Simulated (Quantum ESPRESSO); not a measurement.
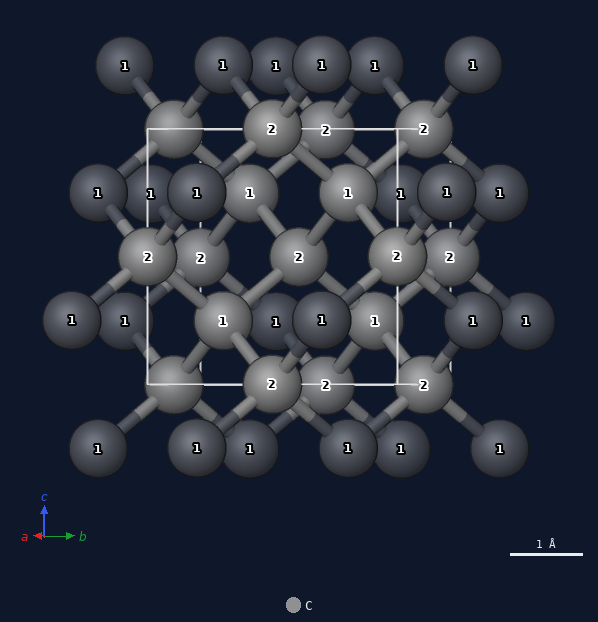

*The structure (ball-and-stick view of the cell 4 times as large as that of the calculation, set on its symmetry axes, seen at an oblique angle; neighbours outside the cell are drawn fainter; atoms are numbered from 1 in the order of the input). An atom can appear more than once, as a periodic image.*

Near neighbours in the periodic cell (some may lie outside the picture): C has 4 C at 1.54 Å.

**Relaxation of cell and atoms of C (part 1 of 3)**

- system: C (Fd-3m, 2 atoms in the cell)
- method: Kohn-Sham DFT of a periodic cell, r2SCAN with D3(BJ), PseudoDojo 0.4.1 SR LDA standard (Quantum ESPRESSO 7.5)

The structure derives from an entry of the Crystallography Open Database. The run did not end well.

**The input**
```
&CONTROL
  calculation = 'vc-relax'
  prefix = 'pwscf'
  outdir = './tmp'
  pseudo_dir = './pseudo'
  tprnfor = .true.
  tstress = .true.
  disk_io = 'low'
  nstep = 40
  forc_conv_thr = 0.0004
  etot_conv_thr = 1d-05
/
&SYSTEM
  space_group = 227
  A = 3.56674
  nat = 1
  ntyp = 1
  ecutwfc = 82
  nbnd = 9
  input_dft = 'r2scan'
  occupations = 'smearing'
  smearing = 'fd'
  degauss = 0.00734986
  vdw_corr = 'grimme-d3'
  dftd3_version = 4
/
&ELECTRONS
  conv_thr = 1d-08
  electron_maxstep = 120
  mixing_beta = 0.5
/
&IONS
  ion_dynamics = 'bfgs'
/
&CELL
  cell_dynamics = 'bfgs'
  press = 0
  press_conv_thr = 0.3
/
ATOMIC_SPECIES
C     12.0110 C.upf
ATOMIC_POSITIONS crystal_sg
C      0.2500000000    0.2500000000    0.2500000000
K_POINTS automatic
13 13 13 0 0 0
```

Command:
```bash
OMP_NUM_THREADS=1 pw.x -in pw.in > pw.out
```

**What the program printed**
```
This program is part of the open-source Quantum ESPRESSO suite
     for quantum simulation of materials; please cite
         "P. Giannozzi et al., J. Phys.:Condens. Matter 21 395502 (2009);
         "P. Giannozzi et al., J. Phys.:Condens. Matter 29 465901 (2017);
         "P. Giannozzi et al., J. Chem. Phys. 152 154105 (2020);
          URL
     in publications or presentations arising from this work. More details at

     IMPORTANT: XC functional enforced from input :
     Exchange-correlation= R2SCAN
                           (   0   0   0   0   0 497 498)
     Any further DFT definition will be discarded
     Please, verify this is what you really want

     Message from routine setup :
     BEWARE: nonlinear core correction is not consistent with meta-GGA

     G-vector sticks info
     --------------------
     sticks:   dense  smooth     PW     G-vecs:    dense   smooth      PW
     Sum         511     511    163                 7727     7727    1411

     Using Slab Decomposition

     bravais-lattice index     =            2
     lattice parameter (alat)  =       6.7402  a.u.
     unit-cell volume          =      76.5510 (a.u.)^3
     number of atoms/cell      =            2
     number of atomic types    =            1
     number of electrons       =         8.00
     number of Kohn-Sham states=            9
     kinetic-energy cutoff     =      82.0000  Ry
     charge density cutoff     =     328.0000  Ry
     scf convergence threshold =      1.0E-08
     mixing beta               =       0.5000
     number of iterations used =            8  plain     mixing
     energy convergence thresh.=      1.0E-05
     force convergence thresh. =      4.0E-04
     press convergence thresh. =      3.0E-01
     Exchange-correlation= R2SCAN
                           (   0   0   0   0   0 497 498)
     nstep                     =           40

     celldm(1)=   6.740162  celldm(2)=   0.000000  celldm(3)=   0.000000
     celldm(4)=   0.000000  celldm(5)=   0.000000  celldm(6)=   0.000000

     crystal axes: (cart. coord. in units of alat)
               a(1) = (  -0.500000   0.000000   0.500000 )
               a(2) = (   0.000000   0.500000   0.500000 )
               a(3) = (  -0.500000   0.500000   0.000000 )

     reciprocal axes: (cart. coord. in units 2 pi/alat)
               b(1) = ( -1.000000 -1.000000  1.000000 )
               b(2) = (  1.000000  1.000000  1.000000 )
               b(3) = ( -1.000000  1.000000 -1.000000 )

     PseudoPot. # 1 for C  read from file:
     C.upf
     Pseudo is Norm-conserving + core correction, Zval =  4.0
     Generated using ONCVPSP code by D. R. Hamann
     Using radial grid of 1234 points,  4 beta functions with:
                l(1) =   0
                l(2) =   0
                l(3) =   1
                l(4) =   1

     atomic species   valence    mass     pseudopotential
     C                 4.00    12.01100     C ( 1.00)

     48 Sym. Ops., with inversion, found (24 have fractional translation)

   Cartesian axes

     site n.     atom                  positions (alat units)
         1        C      tau(   1) = (   0.0000000   0.0000000   0.0000000  )
         2        C      tau(   2) = (  -0.7500000   0.7500000   0.7500000  )

     --------------------------------------------
     DFT-D3 Dispersion Correction (3-body terms):
     --------------------------------------------
       Reference C6 values for interpolation:

         atom   Coordination number   C6
         C          0.000            98.23
         C          0.987            86.49
         C          1.998            58.72
         C          2.999            51.56
         C          3.984            36.41

       Values used:

         atom   Coordination number  R0_AB[au]  C6      C8
         C          4.483            2.750     36.42   1053.29
         C          4.483            2.750     36.42   1053.29

         Molecular C6 ( Ry / a.u.^6 ) =       145.68

     number of k points=    84  Fermi-Dirac smearing, width (Ry)=  0.0073
                       cart. coord. in units 2pi/alat
        k(    1) = (   0.0000000   0.0000000   0.0000000), wk =   0.0009103
        k(    2) = (  -0.0769231   0.0769231  -0.0769231), wk =   0.0072827
        k(    3) = (  -0.1538462   0.1538462  -0.1538462), wk =   0.0072827
        k(    4) = (  -0.2307692   0.2307692  -0.2307692), wk =   0.0072827
        k(    5) = (  -0.3076923   0.3076923  -0.3076923), wk =   0.0072827
        k(    6) = (  -0.3846154   0.3846154  -0.3846154), wk =   0.0072827
        k(    7) = (  -0.4615385   0.4615385  -0.4615385), wk =   0.0072827
        k(    8) = (   0.0000000   0.1538462   0.0000000), wk =   0.0054620
        k(    9) = (  -0.0769231   0.2307692  -0.0769231), wk =   0.0218480
        k(   10) = (  -0.1538462   0.3076923  -0.1538462), wk =   0.0218480
        k(   11) = (  -0.2307692   0.3846154  -0.2307692), wk =   0.0218480
        k(   12) = (  -0.3076923   0.4615385  -0.3076923), wk =   0.0218480
        k(   13) = (  -0.3846154   0.5384615  -0.3846154), wk =   0.0218480
        k(   14) = (   0.5384615  -0.3846154   0.5384615), wk =   0.0218480
        k(   15) = (   0.4615385  -0.3076923   0.4615385), wk =   0.0218480
        k(   16) = (   0.3846154  -0.2307692   0.3846154), wk =   0.0218480
        k(   17) = (   0.3076923  -0.1538462   0.3076923), wk =   0.0218480
        k(   18) = (   0.2307692  -0.0769231   0.2307692), wk =   0.0218480
        k(   19) = (   0.1538462   0.0000000   0.1538462), wk =   0.0109240
        k(   20) = (   0.0000000   0.3076923   0.0000000), wk =   0.0054620
        k(   21) = (  -0.0769231   0.3846154  -0.0769231), wk =   0.0218480
        k(   22) = (  -0.1538462   0.4615385  -0.1538462), wk =   0.0218480
        k(   23) = (  -0.2307692   0.5384615  -0.2307692), wk =   0.0218480
        k(   24) = (  -0.3076923   0.6153846  -0.3076923), wk =   0.0218480
        k(   25) = (   0.6153846  -0.3076923   0.6153846), wk =   0.0218480
        k(   26) = (   0.5384615  -0.2307692   0.5384615), wk =   0.0218480
        k(   27) = (   0.4615385  -0.1538462   0.4615385), wk =   0.0218480
        k(   28) = (   0.3846154  -0.0769231   0.3846154), wk =   0.0218480
        k(   29) = (   0.3076923   0.0000000   0.3076923), wk =   0.0109240
        k(   30) = (   0.0000000   0.4615385   0.0000000), wk =   0.0054620
        k(   31) = (  -0.0769231   0.5384615  -0.0769231), wk =   0.0218480
        k(   32) = (  -0.1538462   0.6153846  -0.1538462), wk =   0.0218480
        k(   33) = (  -0.2307692   0.6923077  -0.2307692), wk =   0.0218480
        k(   34) = (   0.6923077  -0.2307692   0.6923077), wk =   0.0218480
        k(   35) = (   0.6153846  -0.1538462   0.6153846), wk =   0.0218480
        k(   36) = (   0.5384615  -0.0769231   0.5384615), wk =   0.0218480
        k(   37) = (   0.4615385   0.0000000   0.4615385), wk =   0.0109240
        k(   38) = (   0.0000000   0.6153846   0.0000000), wk =   0.0054620
        k(   39) = (  -0.0769231   0.6923077  -0.0769231), wk =   0.0218480
        k(   40) = (  -0.1538462   0.7692308  -0.1538462), wk =   0.0218480
        k(   41) = (   0.7692308  -0.1538462   0.7692308), wk =   0.0218480
        k(   42) = (   0.6923077  -0.0769231   0.6923077), wk =   0.0218480
        k(   43) = (   0.6153846   0.0000000   0.6153846), wk =   0.0109240
        k(   44) = (   0.0000000   0.7692308   0.0000000), wk =   0.0054620
        k(   45) = (  -0.0769231   0.8461538  -0.0769231), wk =   0.0218480
        k(   46) = (   0.8461538  -0.0769231   0.8461538), wk =   0.0218480
        k(   47) = (   0.7692308   0.0000000   0.7692308), wk =   0.0109240
        k(   48) = (   0.0000000   0.9230769   0.0000000), wk =   0.0054620
        k(   49) = (   0.9230769   0.0000000   0.9230769), wk =   0.0109240
        k(   50) = (  -0.1538462   0.3076923   0.0000000), wk =   0.0218480
        k(   51) = (  -0.2307692   0.3846154  -0.0769231), wk =   0.0436959
        k(   52) = (  -0.3076923   0.4615385  -0.1538462), wk =   0.0436959
        k(   53) = (  -0.3846154   0.5384615  -0.2307692), wk =   0.0436959
        k(   54) = (   0.5384615  -0.3846154   0.6923077), wk =   0.0436959
        k(   55) = (  -0.1538462   0.4615385   0.0000000), wk =   0.0218480
        k(   56) = (  -0.2307692   0.5384615  -0.0769231), wk =   0.0436959
        k(   57) = (  -0.3076923   0.6153846  -0.1538462), wk =   0.0436959
        k(   58) = (   0.6153846  -0.3076923   0.7692308), wk =   0.0436959
        k(   59) = (   0.5384615  -0.2307692   0.6923077), wk =   0.0436959
        k(   60) = (   0.4615385  -0.1538462   0.6153846), wk =   0.0436959
        k(   61) = (   0.3846154  -0.0769231   0.5384615), wk =   0.0436959
        k(   62) = (   0.3076923   0.0000000   0.4615385), wk =   0.0218480
        k(   63) = (  -0.1538462   0.6153846   0.0000000), wk =   0.0218480
        k(   64) = (  -0.2307692   0.6923077  -0.0769231), wk =   0.0436959
        k(   65) = (   0.6923077  -0.2307692   0.8461538), wk =   0.0436959
        k(   66) = (   0.6153846  -0.1538462   0.7692308), wk =   0.0436959
        k(   67) = (   0.5384615  -0.0769231   0.6923077), wk =   0.0436959
        k(   68) = (   0.4615385   0.0000000   0.6153846), wk =   0.0218480
        k(   69) = (  -0.1538462   0.7692308   0.0000000), wk =   0.0218480
        k(   70) = (   0.7692308  -0.1538462   0.9230769), wk =   0.0436959
        k(   71) = (   0.6923077  -0.0769231   0.8461538), wk =   0.0436959
        k(   72) = (   0.6153846   0.0000000   0.7692308), wk =   0.0218480
        k(   73) = (   0.8461538  -0.0769231   1.0000000), wk =   0.0218480
        k(   74) = (   0.7692308   0.0000000   0.9230769), wk =   0.0218480
        k(   75) = (  -0.3076923   0.6153846   0.0000000), wk =   0.0218480
        k(   76) = (   0.6153846  -0.3076923   0.9230769), wk =   0.0436959
        k(   77) = (   0.5384615  -0.2307692   0.8461538), wk =   0.0436959
        k(   78) = (   0.6923077  -0.2307692   1.0000000), wk =   0.0218480
        k(   79) = (   0.6153846  -0.1538462   0.9230769), wk =   0.0436959
        k(   80) = (   0.5384615  -0.0769231   0.8461538), wk =   0.0436959
        k(   81) = (   0.4615385   0.0000000   0.7692308), wk =   0.0218480
        k(   82) = (   0.6923077  -0.0769231   1.0000000), wk =   0.0218480
        k(   83) = (   0.6153846   0.0000000   0.9230769), wk =   0.0218480
        k(   84) = (   0.5384615  -0.0769231   1.0000000), wk =   0.0218480

     Dense  grid:     7727 G-vectors     FFT dimensions: (  32,  32,  32)

     WARNING: libxc functional with ID  497 depends
      on external parameters: check the user_guide of
      QE if you need to modify them or to check their
      default values.

     WARNING: libxc functional with ID  498 depends
      on external parameters: check the user_guide of
      QE if you need to modify them or to check their
      default values.

     Initial potential from superposition of free atoms

     starting charge       7.9999, renormalised to       8.0000
     Starting wfcs are    8 randomized atomic wfcs +    1 random wfcs

     Self-consistent Calculation

     iteration #  1     ecut=    82.00 Ry     beta= 0.50
     Davidson diagonalization with overlap
     ethr =  1.00E-02,  avg # of iterations =  5.1

     total energy              =     -22.62972400 Ry
     estimated scf accuracy    <       2.21996573 Ry

     iteration #  2     ecut=    82.00 Ry     beta= 0.50
     Davidson diagonalization with overlap
     ethr =  1.00E-02,  avg # of iterations =  1.0

     total energy              =     -22.65033756 Ry
     estimated scf accuracy    <       0.47306674 Ry

     iteration #  3     ecut=    82.00 Ry     beta= 0.50
     Davidson diagonalization with overlap
     ethr =  5.91E-03,  avg # of iterations =  1.0

     total energy              =     -22.65218436 Ry
     estimated scf accuracy    <       0.00343717 Ry

     iteration #  4     ecut=    82.00 Ry     beta= 0.50
     Davidson diagonalization with overlap
     ethr =  4.30E-05,  avg # of iterations =  3.2

     total energy              =     -22.65221606 Ry
     estimated scf accuracy    <       0.00016843 Ry

     iteration #  5     ecut=    82.00 Ry     beta= 0.50
     Davidson diagonalization with overlap
     ethr =  2.11E-06,  avg # of iterations =  3.2

     total energy              =     -22.65221923 Ry
     estimated scf accuracy    <       0.00000158 Ry

     iteration #  6     ecut=    82.00 Ry     beta= 0.50
     Davidson diagonalization with overlap
     ethr =  1.98E-08,  avg # of iterations =  1.6

     total energy              =     -22.65221934 Ry
     estimated scf accuracy    <       0.00000052 Ry

     iteration #  7     ecut=    82.00 Ry     beta= 0.50
     Davidson diagonalization with overlap
     ethr =  6.54E-09,  avg # of iterations =  1.0

     End of self-consistent calculation

          k = 0.0000 0.0000 0.0000 (   941 PWs)   bands (ev):

    -9.0806  14.0518  14.0518  14.0518  19.8649  19.8649  19.8649  27.7525
    34.0235

          k =-0.0769 0.0769-0.0769 (   944 PWs)   bands (ev):

    -8.9080  12.8554  13.7416  13.7416  20.2709  20.2709  20.5590  27.9490
    34.3550

          k =-0.1538 0.1538-0.1538 (   941 PWs)   bands (ev):

    -8.3918  10.3581  13.0492  13.0492  21.1807  21.1807  21.6199  28.5180
    35.0940

          k =-0.2308 0.2308-0.2308 (   947 PWs)   bands (ev):

    -7.5383   7.5351  12.3064  12.3064  22.0818  22.0818  22.3312  29.3228
    35.6238

          k =-0.3077 0.3077-0.3077 (   956 PWs)   bands (ev):

    -6.3631   4.7384  11.6821  11.6821  22.6485  22.6485  22.7164  30.0866
    35.8613

          k =-0.3846 0.3846-0.3846 (   947 PWs)   bands (ev):

    -4.9104   2.1518  11.2456  11.2456  22.8609  22.8609  22.9114  30.5505
    36.3654

          k =-0.4615 0.4615-0.4615 (   969 PWs)   bands (ev):

    -3.4111   0.0716  11.0229  11.0229  22.8954  22.8954  22.9946  30.7071
    37.1344

          k = 0.0000 0.1538 0.0000 (   945 PWs)   bands (ev):

    -8.8504  13.1655  13.1655  13.4522  19.6639  20.9655  20.9655  27.9279
    34.4771

          k =-0.0769 0.2308-0.0769 (   943 PWs)   bands (ev):

    -8.4488  11.2006  12.3639  13.1463  19.9306  22.0345  22.0383  28.1091
    35.1261

          k =-0.1538 0.3077-0.1538 (   951 PWs)   bands (ev):

    -7.7076   8.5226  11.6125  12.5041  20.7605  22.8761  23.0296  28.4412
    35.3102

          k =-0.2308 0.3846-0.2308 (   955 PWs)   bands (ev):

    -6.6386   5.7421  11.0418  11.7514  21.5680  23.3505  23.6307  28.9782
    36.0054

          k =-0.3077 0.4615-0.3077 (   959 PWs)   bands (ev):

    -5.2721   3.0938  10.7048  11.0730  22.0678  23.5833  23.7718  29.7667
    36.1139

          k =-0.3846 0.5385-0.3846 (   956 PWs)   bands (ev):

    -3.7301   0.7941  10.5553  10.6175  22.3548  23.6221  23.6762  30.4880
    36.3757

          k = 0.5385-0.3846 0.5385 (   969 PWs)   bands (ev):

    -2.9691  -0.1583  10.2429  10.7760  22.6081  23.3688  23.6847  30.7768
    36.5856

          k = 0.4615-0.3077 0.4615 (   957 PWs)   bands (ev):
```

Run time: the r2SCAN+D3(BJ) cell relaxation behind this (2 atoms in its input) was stopped at its time limit after 12 min of wall time on one thread of AMD EPYC 7B13 (Zen 3). The host was shared, so the time is rough.
